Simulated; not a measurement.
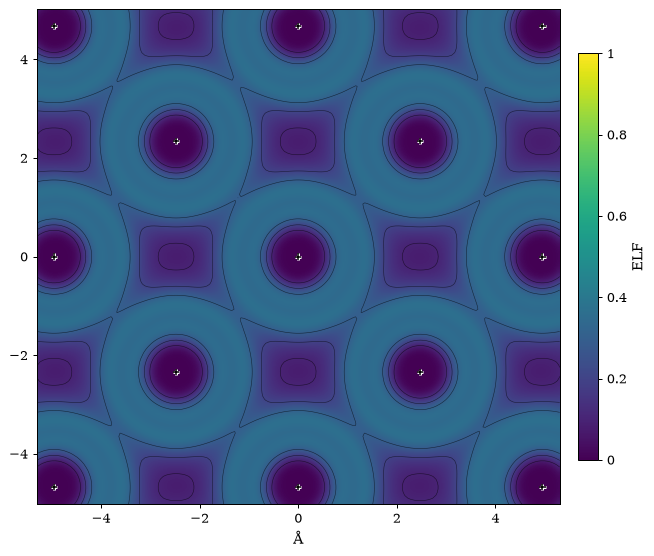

The ELF on a plane through atoms (crosses mark nuclei in the plane).

Level of theory: DFT LDA, scalar-relativistic, plane waves, PAW.

Candidates:
A. Sn, a = 9.91 Å, b = 9.35 Å, c = 6.91 Å, α = 90.00°, β = 134.20°, γ = 90.00°. Space group Cm; a structure from a database of computed crystals, not necessarily the ambient phase; changed on purpose from its base cell (atom 1 (Sn) moved +0.037 A along Cartesian [1 1 0]); computed pressure about −5 GPa in this cell.
B. WSe$_{2}$, a = 16.66 Å, b = 3.32 Å, c = 5.75 Å, α = 90.00°, β = 90.00°, γ = 90.00°. Space group Amm2; a cell that goes back to a database of computed crystals (as listed there, or changed since), not necessarily the ambient phase; not relaxed (largest force 1.0 eV/Å); computed pressure about −2 GPa in this cell.

Which system is this?

Answer. Candidate A: Sn on the (001) plane of the conventional cell, which holds Sn. Sn–Sn (3.41 Å): the ELF is about 0.30 at the midpoint. Sn–Sn (3.41 Å): the ELF is about 0.30 at the midpoint.

Run times: of two timed runs behind this (LDA single point; inputs of 3 to 8 atoms), the shorter took 9.1 s of wall time and the longer 70 s, on 2 threads of AMD EPYC 9R45 (Zen 5) or Intel Xeon 6975P-C (Granite Rapids). The hosts were shared, so the times are rough. The program was a development build.
